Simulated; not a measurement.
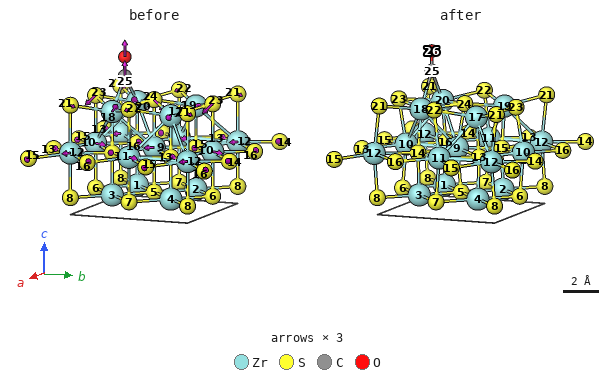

The structure of a slab of composition Zr12CS12O (cut from the Fm-3m phase) before (left) and after (right) a constrained relaxation, at one scale. The purple arrows give the displacements, 3 times their true length.

Style: ball-and-stick. Shown: the cell of the calculation, outlined in the plane, without the vacuum, slightly off an axis.

Case: CO put at a hollow S-S site. The slab is the (1 0 0) face of ZrS with CO on it. 8 atoms are held fixed.

Level of theory: DFT PBE, scalar-relativistic, plane waves, PAW. Set-up: plane-wave cutoff 420 eV; k-point mesh 4 × 4 × 1; occupations gaussian; smearing width 0.1 eV; no spin polarisation; dipole correction; atoms relaxed in a fixed cell; force threshold 0.03 eV/Å; at most 70 steps.

> What changed between the two?

The largest move is that of O26, 0.35 Å along the normal (+c). By element the largest moves are O 0.35 Å, C 0.32 Å, S 0.32 Å, Zr 0.28 Å. The lattice vectors keep their values. Near-neighbour distances that change, for instance: Zr18–Zr20 3.697 → 3.182 Å, S23–C25 2.226 → 2.740 Å, Zr9–Zr10 3.697 → 3.227 Å, Zr17–Zr19 3.697 → 3.250 Å. Among the angles between lasting bonds that change: Zr17–S23–Zr19 87.7° → 102.7°, Zr18–C25–Zr20 92.2° → 77.3°, Zr1–S16–Zr20 180.0° → 165.9°. Over 7 accepted moves (9 points after the start) the energy falls by 1.361 eV per cell of the calculation. The largest force component left free by the constraints goes from 3.7 to 0.016 eV/Å. The line search rejected the trial steps at points 3, 6 of the run, counted from 0. Cost: 11 min on 4 threads of Arm Neoverse V2, on a shared host, peak memory 4.1 GiB.

Limits of the set-up: the periodic images lie only 7.4 Å apart, so the values are limited by the cell's size.
